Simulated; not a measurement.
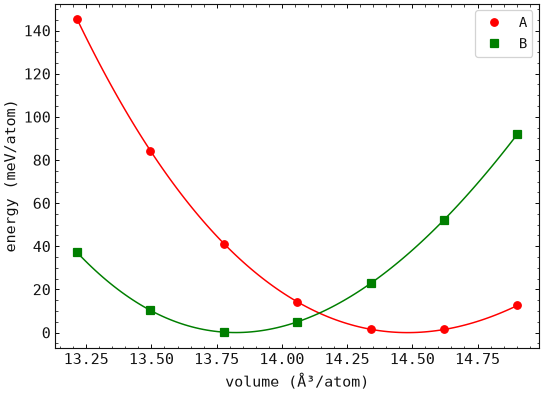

The figure compares two calculations of the energy against volume, each curve from its own zero. The first is for Ir, space group Fm-3m (No. 225).

The cell holds 1 atom.

Calculation: plane-wave DFT, no spin polarisation; energies at scaled volumes of the given cell, shape and fractions fixed, counted from the fit's minimum, third-order Birch-Murnaghan fit. Level: LDA.

| setting | value |
| --- | --- |
| k mesh | 12×12×12 |
| occupations | Fermi–Dirac |
| smearing width | 0.05 eV |
| potentials | built-in PAW |
| wave cutoff | 420 eV |
| density cutoff | 1680 eV |

In the second, the level changes from LDA to PBE.

Question: Which of A and B is the second calculation, and what did the change do?

Answer: A. The equilibrium volume rises from 13.82 to 14.48 Å³/atom (+4.8 %) and the bulk modulus falls from 406 to 349 GPa (−14 %). As usual, the local density approximation binds more tightly than this gradient-corrected functional.

V0 and the bulk modulus come from third-order Birch–Murnaghan fits.

Wall times: LDA single point (7 runs), 0.62 to 0.79 s each; PBE single point (7 runs), 0.58 to 0.78 s each; PBE equation of state, 4.8 s; LDA equation of state, 4.9 s. They ran on 2 threads of Arm Neoverse V1. This isn't a like-for-like benchmark. The hosts were shared, and the program was a development build.
